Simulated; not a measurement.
Scan of the plane-wave cutoff (density cutoff scaled with it).
The run: Te (P3_221, 3 atoms in the cell), by DFT PBEsol, scalar-relativistic, plane waves, PAW; 9×9×6 k-mesh, Gaussian smearing of 0.01 eV.
ΔE is the free energy less its value at the largest setting, 500 eV.
Dashed lines or grey bands mark the tolerance: 1 meV/atom.
The atoms sit off their equilibrium sites.
Values: 250 eV, 300 eV, 350 eV and 500 eV.

**How do the results converge (to 1 meV/atom)?**

The free energy at the last setting but one, 350 eV, is still more than 1 meV/atom from the largest setting's value, so the scan doesn't show it converged. It is off by 830 meV/atom at 250 eV, 58 meV/atom at 300 eV and 3.1 meV/atom at 350 eV (always above it). The smaller bases give higher energies, which fall towards the limit as the basis grows.

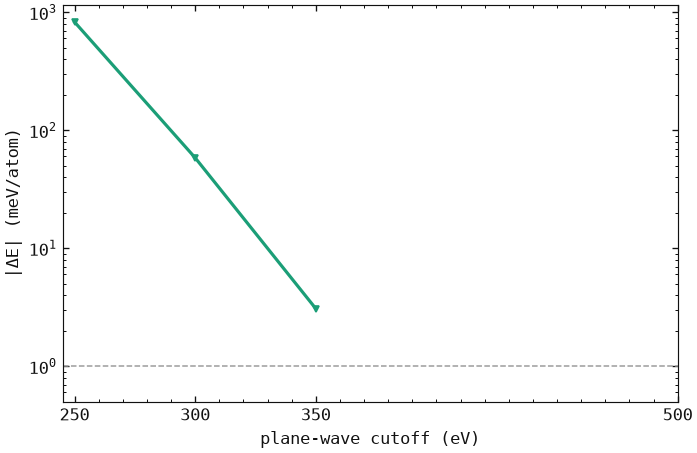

Timing: 4 timed runs behind this (PBEsol single point; inputs of 3 atoms) took 4.7 to 13 s of wall time each, on 2 threads (processor not recorded). The program was a development build.
